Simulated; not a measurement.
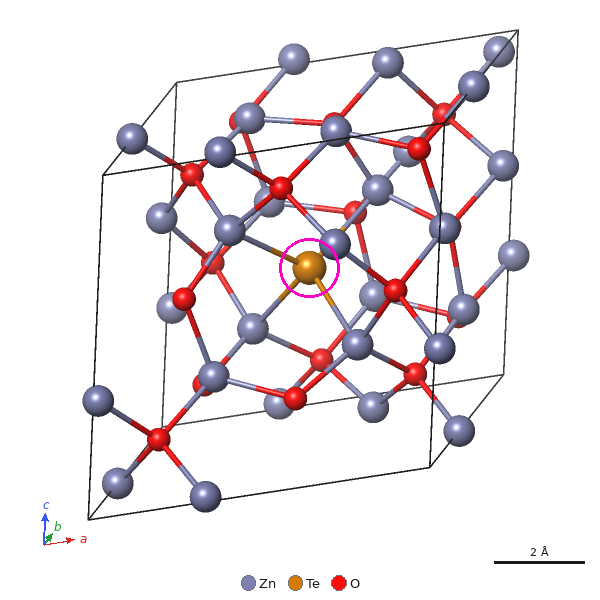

The image is a ball-and-stick drawing of a crystal, viewed slightly off an axis. Lines trace the edges of the supercell. The host is ZnO, in a cell of 36 sites, and the cell is neutral. A ring marks the defect's site.

Question: Which defect is modelled here, and what are its neighbours?

Answer: Tellurium on an oxygen site (a substitutional impurity). It is bonded to four Zn in a distorted tetrahedral arrangement at about 2.5 Å.

The atoms were relaxed in the host's cell with DFT PBE, scalar-relativistic, plane waves, PAW.

The PBE relaxation behind this (36 atoms in its input) took 44 s of wall time on 8 threads of Arm Neoverse V1, with a peak memory of 1.3 GiB. The machine was shared, and the program was a development build.
